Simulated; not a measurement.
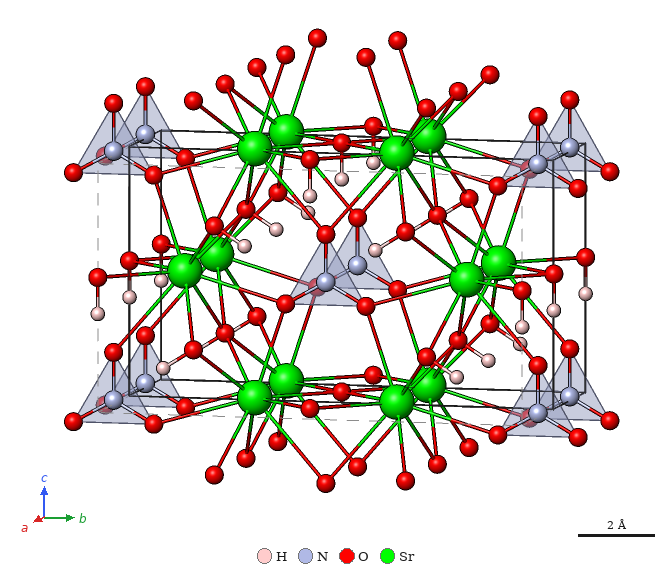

This polyhedral model is shown slightly off an axis. The solid frame is a single drawn cell (a repeat of the simulation cell) within a 2×1×1 block. Some atoms of the next cells are drawn as well.

Sr$_{2}$H$_{3}$NO$_{6}$, a = 3.55 Å, b = 11.57 Å, c = 6.65 Å, α = 90.00°, β = 90.02°, γ = 90.00°.

Run with an electronic-structure code, DFT PBE+D3(BJ), scalar-relativistic, plane waves, PAW and these settings: 420 eV cutoff, k-points about 0.29 Å⁻¹ apart, Gaussian smearing of 0.02 eV, no spin polarisation.

Question: Metal or not?

Answer: A semiconductor at this level, with a gap of 2.90 eV on the k-mesh (the true edges may lie between mesh points, so the gap can be somewhat smaller).

The structure was taken from a structure based on an entry of the Crystallography Open Database. The structure drawn was relaxed with the program, DFT PBE+D3(BJ), scalar-relativistic, plane waves, PAW.

Run time: the PBE+D3(BJ) cell relaxation behind this (12 atoms in its input) needed 63 s (wall time) on 2 threads of Arm Neoverse V2, with a peak memory of 0.53 GiB. The host was shared, and the program was a development build.
